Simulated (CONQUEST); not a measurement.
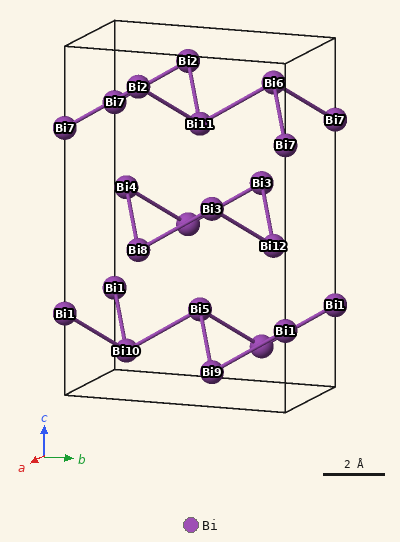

Fig. 1: The structure as given in the input (ball-and-stick view of the cell of the calculation, seen slightly off an axis; atoms are numbered from 1 in the order of the input). Near neighbours in the crystal (not all of them lie inside the picture): Bi has 3 Bi at 3.06 Å.

# Electronic-structure run of Bi

System: Bi (R-3m, 12 atoms in the cell).
Method: Kohn-Sham DFT of a periodic cell, PBEsol, PseudoDojo NC LDA, no spin polarisation (CONQUEST 1.3).

The structure derives from an entry of the Crystallography Open Database.

### Log
```
Simulation cell dimensions:     8.5699 a0 x    14.8435 a0 x    22.3252 a0

      Atomic coordinates (a0)
         Atom         X         Y         Z  Species
            1    0.0000    0.0000    5.2241        1
            2    0.0000    4.9478   20.1076        1
            3    0.0000    9.8957   12.6658        1
            4    4.2850    2.4739   12.6658        1
            5    4.2850    7.4218    5.2241        1
            6    4.2850   12.3696   20.1076        1
            7    0.0000    0.0000   17.1011        1
            8    0.0000    4.9478    9.6594        1
            9    0.0000    9.8957    2.2176        1
           10    4.2850    2.4739    2.2176        1
           11    4.2850    7.4218   17.1011        1
           12    4.2850   12.3696    9.6594        1
    Using
        This calculation includes non-local pseudopotentials,
         with a maximum core radius of      7.36197103

    Job title: Bi
    Job to be run: static calculation

    Ground state search:
      Support functions represented with PAO basis
      1:1 PAO to SF mapping
      Non-spin-polarised electrons
      Solving for the K matrix using diagonalisation
      Using Fermi-Dirac smearing

    Integration grid size:     40 x   72 x  108

    Integration grid spacing:  0.214 a0 x 0.206 a0 x 0.207 a0

    Number of species:  1
    --------------------------------------------------------
    |   #  mass (au)  Charge (e)  SF Rad (a0)  NSF  Label  |
    --------------------------------------------------------
    |   1    208.980      15.000        7.713   18  Bi     |
    --------------------------------------------------------

    LibXC version:  6. 2. 2
    Using the GGA functional Perdew, Burke & Ernzerhof SOL
    Using the GGA functional Perdew, Burke & Ernzerhof SOL

           radial cut-off to be used is taken to be max PAO cut-off radius for this species:    7.361971

           greatest ang. mom. for making density from PAOs:  2
    Minimum blocs/proc is     4860. Maximum blocs/proc is     4860
    set_atom_dens: In set_atomic_density, electrons :     180.000000000000
 matrix_size & matrix_size_padH =          216         216

    Screened ion int: energy:    -738.318250125795 Ha

          Harris-Foulkes Energy            :      -983.410124470221490 Ha
          GroundState Energy (E-(1/2)TS)   :      -983.410219779669546 Ha
          Free Energy (E-TS)               :      -983.410315089117603 Ha
          DFT Total Energy                 :      -983.350775738533002 Ha
          Total number of electrons        :       180.000305469635833
      | Number of electrons      =       180.000305
      |* band energy as 2Tr[K.H] =      -140.254802241369418 Ha
      |  screened ion-ion energy =      -738.318250125794520 Ha
      |  Ha correction           =         2.585808936232523 Ha
      |  XC correction           =      -107.422881039290019 Ha
      | GS Energy as E-(1/2)TS   =      -983.410219779669546 Ha
      | Free Energy as E-TS      =      -983.410315089117603 Ha
      |* Harris-Foulkes energy   =      -983.410124470221490 Ha
      |* DFT total energy        =      -983.350775738533002 Ha
      |  estimated accuracy      =        -0.059348731688488 Ha
    get_E_and_F: Change in energy during last step of electronic optimisation:  0.00000E+00

    BIBLIOGRAPHY: Please consider citing the following references in the conquest.bib file

    CONQUEST:         Bowler2002pt, Miyazaki2004, Nakata2020
    Basis:            Bowler2019
    DM:               Bowler:2006xr
    Pseudopotentials: Hamann2013, Bowler2019
    XC references from LibXC:

    Warnings written to file Conquest_warnings; please check
```

### File coords.dat
```
    8.5699079752     0.0000000000     0.0000000000
    0.0000000000    14.8435160286     0.0000000000
    0.0000000000     0.0000000000    22.3252244363
12
  0.0000000000   0.0000000000   0.2340000000 1 T T T
  0.0000000000   0.3333333330   0.9006666670 1 T T T
  0.0000000000   0.6666666670   0.5673333330 1 T T T
  0.5000000000   0.1666666670   0.5673333330 1 T T T
  0.5000000000   0.5000000000   0.2340000000 1 T T T
  0.5000000000   0.8333333330   0.9006666670 1 T T T
  0.0000000000   0.0000000000   0.7660000000 1 T T T
  0.0000000000   0.3333333330   0.4326666670 1 T T T
  0.0000000000   0.6666666670   0.0993333330 1 T T T
  0.5000000000   0.1666666670   0.0993333330 1 T T T
  0.5000000000   0.5000000000   0.7660000000 1 T T T
  0.5000000000   0.8333333330   0.4326666670 1 T T T
```

The run was set up as follows.

### The input
```
IO.Title Bi
IO.Coordinates coords.dat
IO.FractionalAtomicCoords T
IO.Iprint 2
IO.Iprint_init 1
General.NumberOfSpecies 1
General.PseudopotentialType hamann
General.FunctionalType -116133
General.DifferentFunctional T
AtomMove.TypeOfRun static
AtomMove.FullStress T
Grid.GridCutoff 100
DM.SolutionMethod diagon
Diag.MPMesh F
Diag.kT 0.00099223
minE.SCTolerance 1e-6
SC.MaxIters 100
minE.SelfConsistent F
General.LoadRho T
Diag.KspaceLines T
Diag.NumKptLines 12
Diag.NumKpts 6
IO.writeDOS T
%block ChemicalSpeciesLabel
1 208.980 Bi
%endblock
%block Diag.KpointLines
0.000000 0.000000 0.000000
0.500000 0.000000 0.000000
0.500000 0.000000 0.000000
0.500000 0.500000 0.000000
0.500000 0.500000 0.000000
0.000000 0.500000 0.000000
0.000000 0.500000 0.000000
0.000000 0.000000 0.000000
0.000000 0.000000 0.000000
0.000000 0.000000 0.500000
0.000000 0.000000 0.500000
0.500000 0.000000 0.500000
0.500000 0.000000 0.500000
0.500000 0.500000 0.500000
0.500000 0.500000 0.500000
0.000000 0.500000 0.500000
0.000000 0.500000 0.500000
0.000000 0.000000 0.500000
0.000000 0.500000 0.000000
0.000000 0.500000 0.500000
0.500000 0.000000 0.500000
0.500000 0.000000 0.000000
0.500000 0.500000 0.000000
0.500000 0.500000 0.500000
%endblock
```

Launched with:
```bash
Conquest (self-consistent run, then this one in the same folder)
```

### Results in brief

```json
{"quantity": "outcome", "value": "converged"}
{"quantity": "space group (tolerance 0.01 Å)", "value": "R-3m (166)"}
{"quantity": "electrons treated", "value": "180"}
{"quantity": "Fermi energy of the self-consistent step", "value": "−4.182 eV"}
{"quantity": "gap on the band path", "value": "0.00 eV"}
{"quantity": "hardware", "value": "1 thread of Intel Xeon (Sapphire Rapids), 16 GiB of memory available, shared host"}
{"quantity": "wall time", "value": "18 s"}
{"quantity": "peak memory", "value": "1 GiB"}
```

Further notes kept with the run: read_and_write: Functional in input file differs to pseudopotential but proceeding: -116133 -1012. Points of doubt noted for this run: potential of other functional. Spin–orbit coupling is left out, which matters for Bi.
